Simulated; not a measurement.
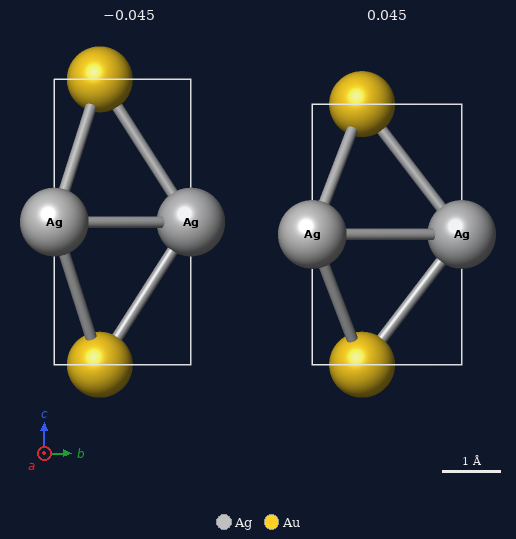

Crystalline AgAu (set up in P-6m2), under biaxial strain in the a–b plane (c relaxed, atoms fixed by symmetry), with energies (extrapolated to zero smearing) counted from the relaxed crystal, which is the row at zero. The picture shows the first and the last member. Style: ball-and-stick. Shown: the cell of the calculation, along the a axis.

Computed with an electronic-structure code: DFT PBEsol, scalar-relativistic, plane waves, PAW. Settings: plane-wave cutoff 420 eV; k-point mesh 18 × 18 × 10; occupations gaussian; smearing width 0.1 eV; no spin polarisation; force threshold 0.008 eV/Å.

```tsv
strain	energy (meV/atom)	a (Å)	c (Å)
−0.045	54.60	2.741	4.959
−0.03	23.38	2.784	4.881
−0.015	5.89	2.827	4.794
0.0	0.00	2.870	4.718
0.015	?	?	?
0.03	17.57	2.956	4.586
0.045	38.32	2.999	4.529
```

Estimate the missing row from the others, and compare with the calculation.

A parabola through three neighbouring rows (−0.015, 0.0, 0.03) gives, with Lagrange weights, (−0.3333)(5.89) + (1.0000)(0.00) + (0.3333)(17.57) = 3.89 meV/atom. The calculation gives 4.64 meV/atom (a = 2.913 Å, c = 4.650 Å). The estimate is 0.75 meV/atom too low. From the first member to the last: Au–Au 2.741 → 2.999 Å, Ag–Ag 2.741 → 2.999 Å, Ag–Au 2.942 → 2.851 Å.

The whole series:

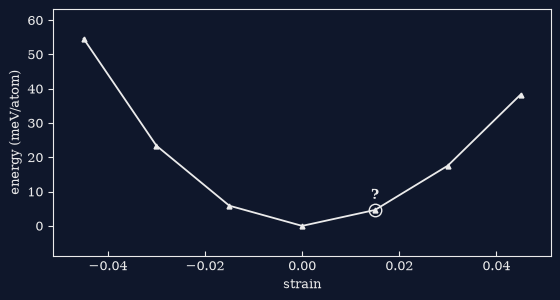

Wall-clock times with 2 atoms in the input, where recorded: PBEsol single point, 12 s; PBEsol cell relaxation (6 runs), 27 to 38 s each. They ran on one thread (processor not recorded). Each time covers all that its run computed. The program was a development build.
